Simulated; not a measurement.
# Mn$_{3}$Si: band-structure calculation (part 2 of 2)

The same run, continued: Mn$_{3}$Si (Fm-3m, 4 atoms in the cell); DFT r2SCAN, scalar-relativistic, plane waves, PAW, spin-polarised; cutoff 500 eV, 14×14×14 k-mesh, Gaussian smearing of 0.1 eV, collinear spins. The structure derives from an entry of the Crystallography Open Database.

Geometry of the input (Å; fractional positions):
```
0.0000  2.8211  2.8211
2.8211  0.0000  2.8211
2.8211  2.8211  0.0000
Mn 0.5000  0.5000  0.5000
Mn 0.2500  0.2500  0.2500
Mn 0.7500  0.7500  0.7500
Si 0.0000  0.0000  0.0000
```

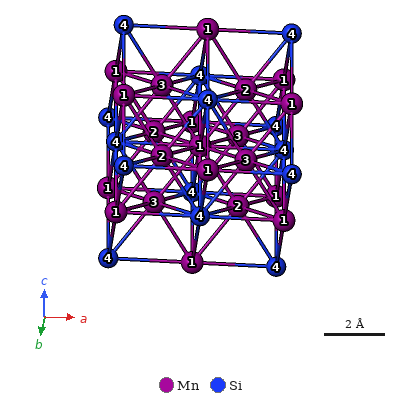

Figure 1. The structure as given in the input (ball-and-stick view of the cell 4 times as large as that of the calculation, set on its symmetry axes, seen at an oblique angle; atoms are numbered from 1 in the order of the input).

Output, continued
```
--- Stress (GPa, compression-positive) ---
        0.274590      -0.000000       0.000000
       -0.000000       0.274590      -0.000000
        0.000000      -0.000000       0.274590
  P = ⅓ Tr σ = 0.2746 GPa (2.746 kbar)
--- Band table (eV; the first three rows and the last of 208) ---
  k-point 0 ↑: bands = ["-66.1829", "-63.1974", "-63.1656", "-33.6847", "-33.6847", "-33.6847", "-30.7410", "-30.7410", "-30.7410", "-30.6265", "-30.6265", "-30.6265", "6.0951", "13.5001", "13.5001", "14.2085", "14.2085", "14.2085", "14.8677", "14.8677", "14.8677", "17.6716", "17.6716", "19.2991", "19.2991", "19.2991", "19.5970", "19.5970", "22.2705", "23.3898", "23.3898", "23.3898", "24.2837", "24.2837", "24.2837"]
  k-point 1 ↑: bands = ["-66.1829", "-63.1970", "-63.1660", "-33.6849", "-33.6849", "-33.6848", "-30.7395", "-30.7395", "-30.7389", "-30.6291", "-30.6278", "-30.6278", "6.1699", "13.4306", "13.4306", "14.0968", "14.3425", "14.3425", "14.8452", "14.8663", "14.8663", "17.6597", "17.6597", "19.1933", "19.2015", "19.2015", "19.6062", "19.6062", "22.3070", "23.3054", "23.3442", "23.3442", "24.1777", "24.3360", "24.3360"]
  k-point 2 ↑: bands = ["-66.1826", "-63.1960", "-63.1673", "-33.6856", "-33.6856", "-33.6849", "-30.7351", "-30.7351", "-30.7329", "-30.6363", "-30.6318", "-30.6318", "6.3905", "13.3080", "13.3080", "13.7711", "14.6489", "14.6489", "14.7861", "14.8679", "14.8679", "17.6263", "17.6263", "18.9525", "18.9800", "18.9800", "19.5726", "19.5726", "22.2175", "22.7945", "23.2505", "23.2505", "24.4035", "24.4035", "24.5622"]
  k-point 103 ↓: bands = ["-64.6475", "-64.6451", "-61.7511", "-32.2517", "-32.2291", "-32.1883", "-32.1566", "-32.0960", "-32.0934", "-29.2655", "-29.2596", "-29.2498", "9.1439", "12.1276", "12.6523", "13.7072", "14.6021", "15.8393", "15.9000", "16.0236", "16.0774", "16.1282", "16.6180", "16.8032", "19.4129", "19.4891", "19.5314", "19.6543", "20.1907", "20.2619", "20.6165", "24.9397", "26.3864", "26.7261", "27.4511"]
--- Löwdin populations: 4 sites ---
  site symbol       q [e]    m [muB]
     0     Mn     14.4157     3.2872
     1     Mn     14.7235    -1.1866
     2     Mn     14.7235    -1.1866
     3     Si      4.5347     0.1113
  spilling = 0.012299 (of n_electrons = 49.000000)
--- Bader charges: 4 sites ---
  site symbol  charge [e]  shift [e]    m [muB]
     0     Mn      0.4704     0.0005     3.2112
     1     Mn     -0.0445     0.0016    -1.1511
     2     Mn     -0.0445     0.0016    -1.1511
     3     Si     -0.3813     0.0038     0.0910
  estimated error of the sums over rays = 7.7e-4 e
```

File bader_charges.tsv
```
# site	symbol	x_ang	y_ang	z_ang	partial_charge_e	electrons	volume_ang3	relative_density_drop	shared_charge_e	partial_wave_shift_e	spin_moment_mub
# quadrature_error_electrons = 7.7e-4
0	Mn	2.8211	2.8211	2.8211	0.47035	24.52965	9.84	-	0.47035	0.00055	3.21120
1	Mn	1.4106	1.4106	1.4106	-0.04453	25.04453	11.06	-	-0.04453	0.00163	-1.15108
2	Mn	4.2317	4.2317	4.2317	-0.04453	25.04453	11.06	-	-0.04453	0.00163	-1.15108
3	Si	0.0000	0.0000	0.0000	-0.38129	14.38129	12.94	-	-0.38129	0.00381	0.09096
```

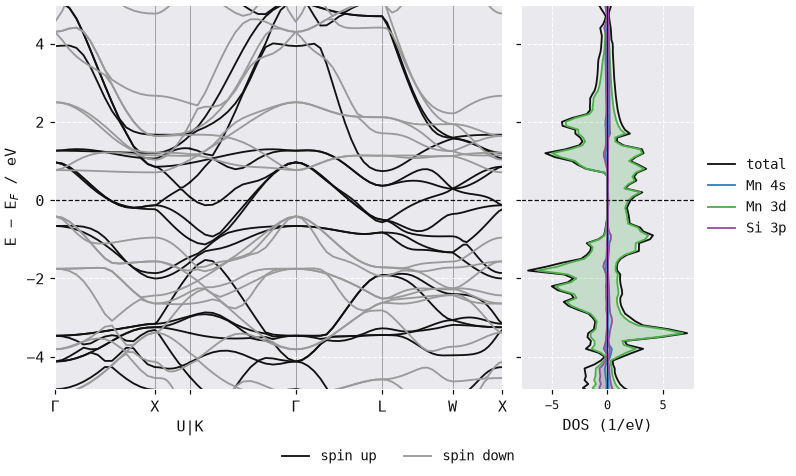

Figure 2. Band structure along Γ–X–U|K–Γ–L–W–X and density of states (projected on Löwdin-orthogonalised atomic shells), with energies from the Fermi level. One spin channel is metallic and the other has a gap: a half-metal.

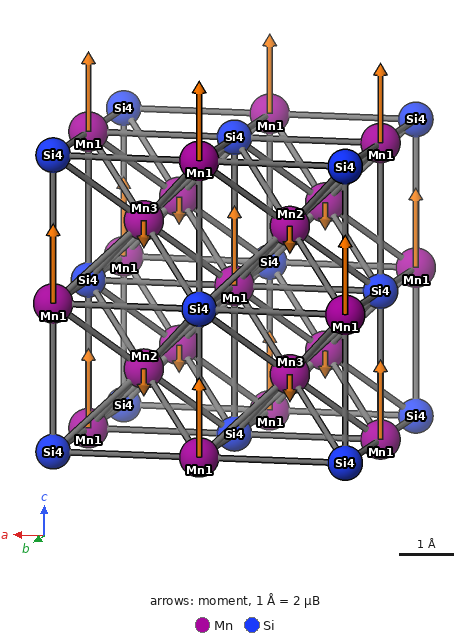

Figure 3. Magnetic moments of the sites as orange arrows (ball-and-stick view of the cell 4 times as large as that of the calculation, set on its symmetry axes, seen at an oblique angle; atoms are numbered from 1 in the order of the input); small moments hardly show. The run is collinear, so the axis drawn is arbitrary. Site moments: Mn1 (3.08 μB); Mn2, Mn3 (−1.09 μB); Si4 (0.07 μB). They are counted near the atoms and needn't add up to the moment of the cell.

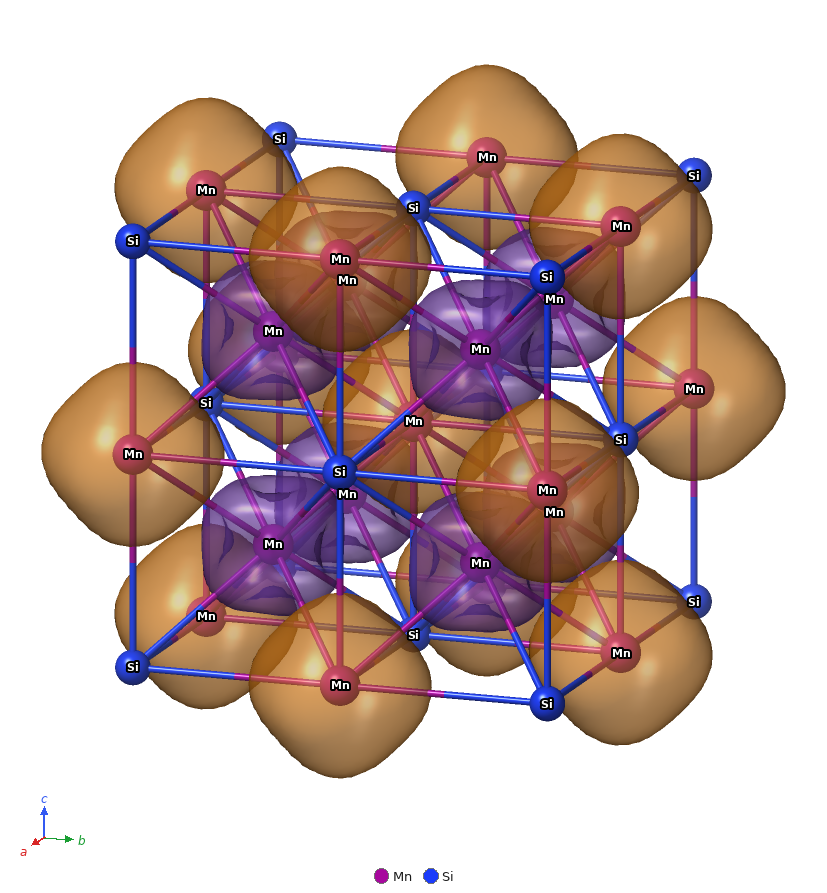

Figure 4. Isosurfaces of the spin density at +0.06 (orange) and −0.06 e/Å³ (purple), seen slightly off an axis. Sticks mark near contacts. The outline is the cell set on symmetry axes of the magnetic structure. The largest spin moments sit on Mn: +3.1 μB (×4) and −1.1 μB (×8) in one cell of 16 atoms: ferrimagnetic. The cell of the calculation (4 atoms) carries 1.0 μB net. The plotted fields are those of the smooth pseudo-waves, so they aren't physical inside the PAW spheres.

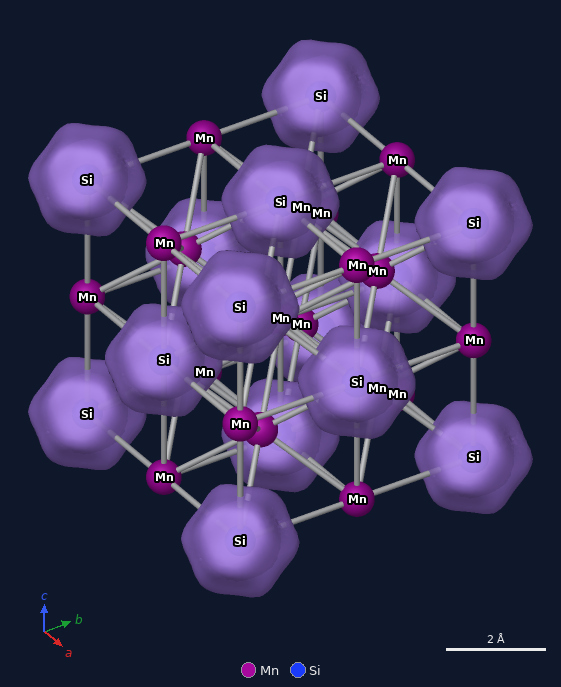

Figure 5. Isosurface of the ELF at 0.6 (purple), seen at an oblique angle. Only the valence region is drawn (cores and ρ < 0.01 e/Å³ removed). Sticks mark near contacts. The outline is the cell set on symmetry axes of the magnetic structure. Along the contacts the grid gives the following. Mn–Mn (2.44 Å): the ELF is about 0.30 at the midpoint; no localised pair between them. Mn–Si (2.44 Å): the ELF is about 0.40 at the midpoint.

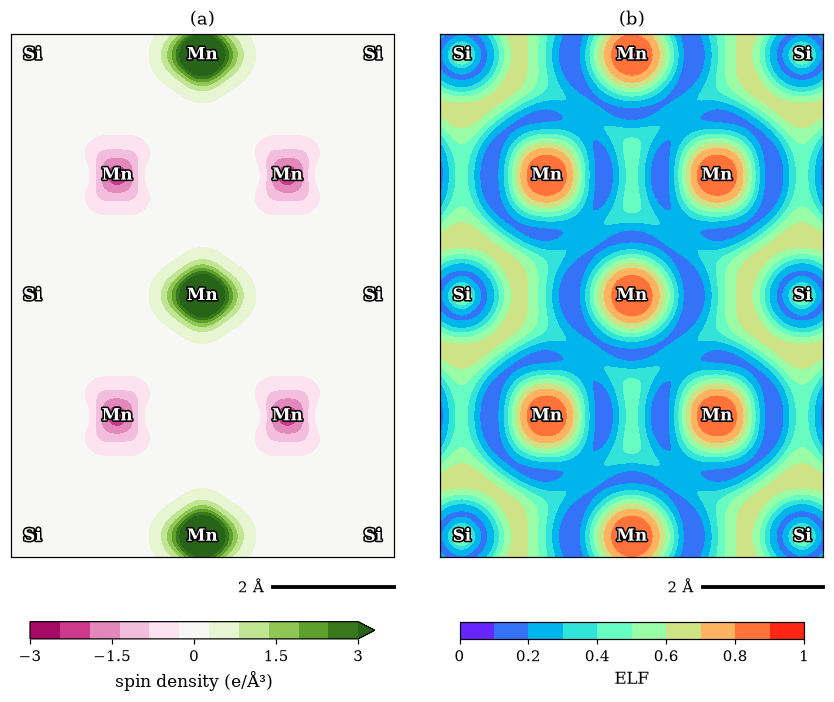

Figure 6. (a) magnetisation density (up minus down); (b) electron localisation function on the (011) plane of the conventional cell of the magnetic structure. Atoms in the plane: Mn and Si. Mn–Mn (2.44 Å): the ELF is about 0.30 at the midpoint; no shared electron pair. Mn–Si (2.44 Å): the ELF is about 0.40 at the midpoint. Mn–Si (2.82 Å): the ELF is about 0.40 at the midpoint. The strong features right at Mn lie inside the PAW spheres (semicore, d or f shells) and say nothing about bonding. The largest spin moments sit on Mn: +3.1 μB (×4) and −1.1 μB (×8) in one cell of 16 atoms: ferrimagnetic. The cell of the calculation (4 atoms) carries 1.0 μB net.

Results in brief

- outcome: converged
- space group (tolerance 0.01 Å): Fm-3m (225)
- electrons treated: 49
- free energy: −12351.8869 eV
- Fermi energy: 18.333 eV
- gap on the k-point mesh: none (metallic)
- net moment of the cell: 1.00 μB
- integrated absolute moment: 5.66 μB
- pressure: 0.27 GPa
- largest force (length of the vector): under 0.001 eV/Å
- wall time: 3.3 min
- peak memory: 0.78 GiB

Remarks

The electronic state found may not be the lowest one. Notes on the run: no lower state was ruled out.

Hardware used: one thread of Arm Neoverse V1. The host was shared, and the program was a development build.
